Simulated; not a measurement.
ZrS: several calculations on one system

**1. Vibrations**

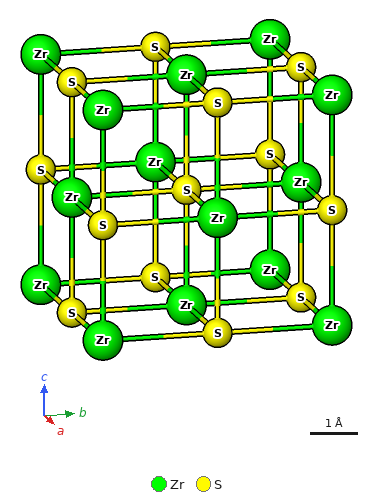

Lattice vibrations of crystalline ZrS at 0.98 times its rest volume, space group Fm-3m (No. 225), at the zone centre. The picture is a ball-and-stick view of the conventional cell (4 times the calculation's cell), seen slightly off an axis. Lengths and directions refer to the drawn axes.

All numbers below come from DFT LDA, scalar-relativistic, plane waves, PAW.

Input file:
```yaml
crystal:
  lattice:
    - [0.0, 2.5508291108, 2.5508291108]
    - [2.5508291108, 0.0, 2.5508291108]
    - [2.5508291108, 2.5508291108, 0.0]
  atoms:
    - { symbol: Zr, position: [0.0, 0.0, 0.0] }
    - { symbol: S, position: [0.5, 0.5, 0.5] }
basis:
  ecutwfc: 420
kpoints:
  mp_grid: { grid: [16, 16, 16] }
hamiltonian:
  xc: lda
scf:
  occupations: { method: fermi_dirac, width: 0.15 }
output:
  eigenvalues: true
phonons:
  method: dfpt
  eigenvectors: true
  qmesh: [4, 4, 4]
  temperatures: { t_max: 1000, t_step: 100 }
  qpath:
    path:
      - [[0.0, 0.0, 0.0], [0.5, 0.0, 0.5], [0.625, 0.25, 0.625]]
      - [[0.375, 0.375, 0.75], [0.0, 0.0, 0.0], [0.5, 0.5, 0.5], [0.5, 0.25, 0.75], [0.5, 0.0, 0.5]]
    npoints: 8
```

Launched with:
```bash
dft run input.yaml --threads 2 --pin off --max-ram 6144MiB --backend cpu --events-out ev --progress --plain --runs-dir out
```

The frequencies depend somewhat on the k-mesh and the smearing.

List the optical modes.

The calculation's cell holds 2 atoms, so there are 3 optical modes, in 1 level. The optical modes span T₁u. No level is unstable.

```csv
level,symmetry,frequency (cm⁻¹),activity
1,T₁u,284,infrared-active
```

In this calculation the crystal has no gap, so free carriers would screen its infrared response.

The displacement patterns (one member of each degenerate set):

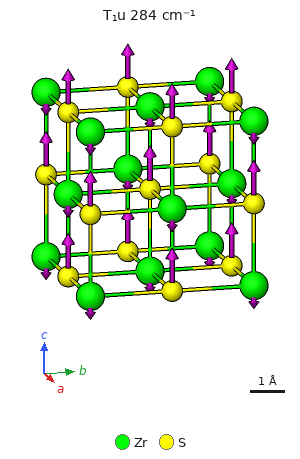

**2. One mode**

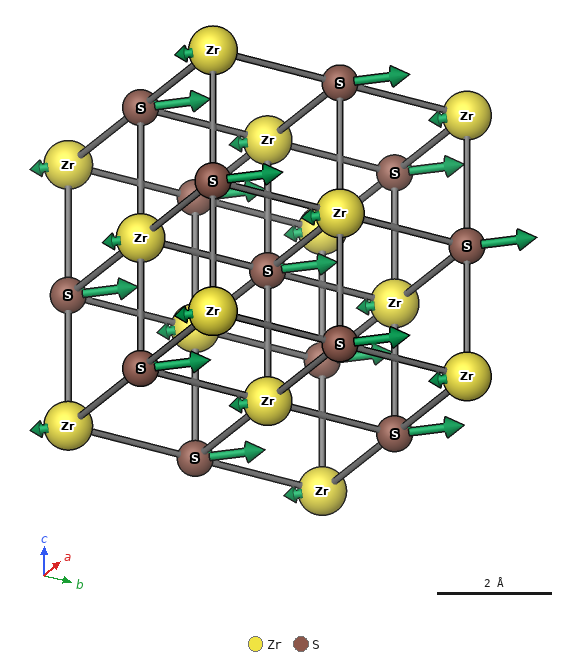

One vibrational mode of solid ZrS at the zone centre. The green arrows are the displacements of the atoms (eigenvector over the root of the mass), of arbitrary overall length and sign. Style: ball-and-stick. Shown: the conventional cell (4 times the calculation's cell), from a free direction. Lengths and directions refer to the drawn axes.

Theory: DFT LDA, scalar-relativistic, plane waves, PAW. Set-up: plane-wave cutoff 420 eV; k-point mesh 16 × 16 × 16; occupations fermi dirac; smearing width 0.15 eV; no spin polarisation.

The frequencies depend somewhat on the k-mesh and the smearing.

Question: What mode is this, and where does it lie in the spectrum?

Answer: This is the T₁u mode (triply degenerate; one member of the set is drawn) at 269 cm⁻¹, the only optical level, infrared-active by symmetry. The S sublattice moves against the Zr sublattice, along [1 1 0]; the kinetic energy is shared as S 74 %, Zr 26 %. In this calculation the crystal has no gap, so free carriers would screen its infrared response.

**3. One mode**

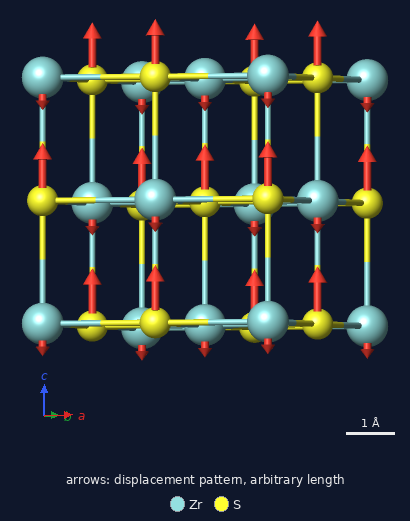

One vibrational mode of crystalline ZrS at 1.02 times its rest volume at the zone centre. Displacements are drawn as red arrows; their common scale and sign are arbitrary. Style: ball-and-stick. Shown: the conventional cell (4 times the calculation's cell), from a free direction. Lengths and directions refer to the drawn axes.

Level of theory: DFT LDA, scalar-relativistic, plane waves, PAW. (plane-wave cutoff 420 eV; k-point mesh 16 × 16 × 16; occupations fermi dirac; smearing width 0.15 eV; no spin polarisation)

The frequencies depend somewhat on the k-mesh and the smearing.

**What mode is this, and where does it lie in the spectrum?**

This is the T₁u mode (triply degenerate; one member of the set is drawn) at 255 cm⁻¹, the only optical level, infrared-active by symmetry. The S sublattice moves against the Zr sublattice, along c; it stretches short S–Zr bonds (2.59 Å); the kinetic energy is shared as S 74 %, Zr 26 %. In this calculation the crystal has no gap, so free carriers would screen its infrared response.

Run times: 3 timed runs behind this (LDA phonon) needed 23 to 25 min of wall time each, on 2 threads of Arm Neoverse N1 or Intel Xeon at 2.5 GHz (Skylake/Cascade Lake). The hosts were shared, so the times are rough. The program was a development build.
